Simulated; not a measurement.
Input of the run:

```yaml
crystal:
  lattice:
    - [3.81369522, 0.0, 0.0]
    - [0.0, 3.81369522, 0.0]
    - [0.0, 0.0, 4.8869133]
  atoms:
    - { symbol: Sn, position: [0.5, 0.0, 0.76462614] }
    - { symbol: Sn, position: [0.0, 0.5, 0.23537386] }
    - { symbol: O, position: [0.0, 0.0, 0.0] }
    - { symbol: O, position: [0.5, 0.5, 0.0] }
hamiltonian:
  xc: lda
  pseudopotentials: { kind: paw }
kpoints:
  mp_grid: { grid: [7, 7, 6] }
  band_path:
    path:
      - [[0.0, 0.0, 0.0], [0.0, 0.5, 0.0], [0.5, 0.5, 0.0], [0.0, 0.0, 0.0], [0.0, 0.0, 0.5], [0.0, 0.5, 0.5], [0.5, 0.5, 0.5], [0.0, 0.0, 0.5]]
      - [[0.0, 0.5, 0.0], [0.0, 0.5, 0.5]]
      - [[0.5, 0.5, 0.0], [0.5, 0.5, 0.5]]
    npoints: 14
scf:
  occupations: { method: fermi_dirac, width: 0.05 }
  n_extra_bands: 10
output:
  forces: true
  stress: true
  eigenvalues: true
  fatbands: false
```

System: SnO, space group P4/nmm, 4 atoms in the cell.

Method: LDA, built-in PAW, no spin polarisation, no spin-orbit coupling, 7×7×6 k mesh, 420 eV cutoff.

Predict the main features of the band structure. The path is Γ–X–M–Γ–Z–R–A–Z|X–R|M–A.

A semiconductor. The gap along this path is 0.21 eV and indirect, from the valence-band top between M and Γ to the conduction-band bottom at M; the smallest direct gap is 2.00 eV, between Γ and Z. At Γ the top valence band lies only 0.02 eV lower. The top valence band spans 2.6 eV and the lowest conduction band 2.9 eV. The direct gaps are 4.87 eV at A, 5.72 eV at X and 2.08 eV at Γ.

The PAW data sets were made with another functional. LDA, GGA and most meta-GGA functionals understate gaps. The cell is at −3 GPa in this functional. The usual form of SnO is litharge (tetragonal).

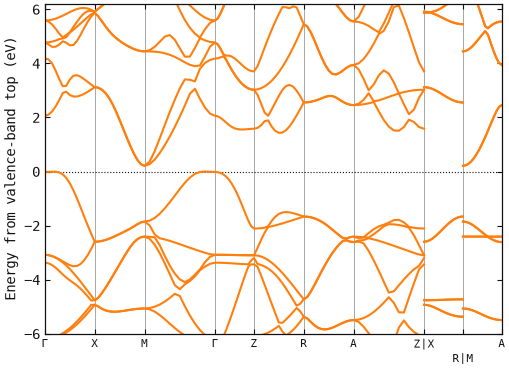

Band structure. Energies are counted from the top of the valence band.

The LDA band structure behind this (4 atoms in its input) needed 3.5 s on 2 threads of Intel Xeon Platinum 8488C (Sapphire Rapids), with a peak memory of 0.44 GiB. The command was `dft run input.yaml --threads 2 --pin off --max-ram 5632MiB --backend cpu --events-out ev --progress --plain --runs-dir out`. The host was shared, so the time is rough. The program was a development build.
